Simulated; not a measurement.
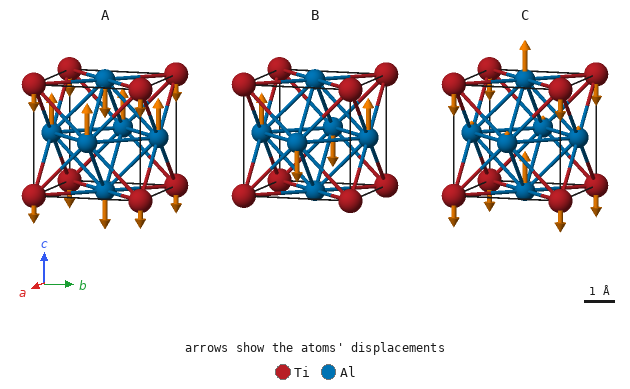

Modes of crystalline TiAl3 relaxed at 8 GPa, space group Pm-3m (No. 221), at the zone centre (one member of each degenerate set). The orange arrows are the displacements of the atoms (eigenvector over the root of the mass), of arbitrary overall length and sign. Style: ball-and-stick. Shown: the cell of the calculation, slightly off an axis.

Theory: DFT PBEsol, scalar-relativistic, plane waves, PAW.

The frequencies depend somewhat on the k-mesh and the smearing.

> Give the symmetry species and the selection rules of each.

A is T₁u, infrared-active by symmetry (391 cm⁻¹). B is T₂u, silent by symmetry (neither infrared- nor Raman-active) (307 cm⁻¹). C is T₁u, infrared-active by symmetry (288 cm⁻¹). The crystal has a centre of inversion, so no mode is both. In a metal the free carriers screen the infrared response.

The PBEsol phonon run behind this took 3.8 min of wall time on one thread of AMD EPYC 7571, with a peak memory of 1.3 GiB. The host was shared, and the program was a development build.
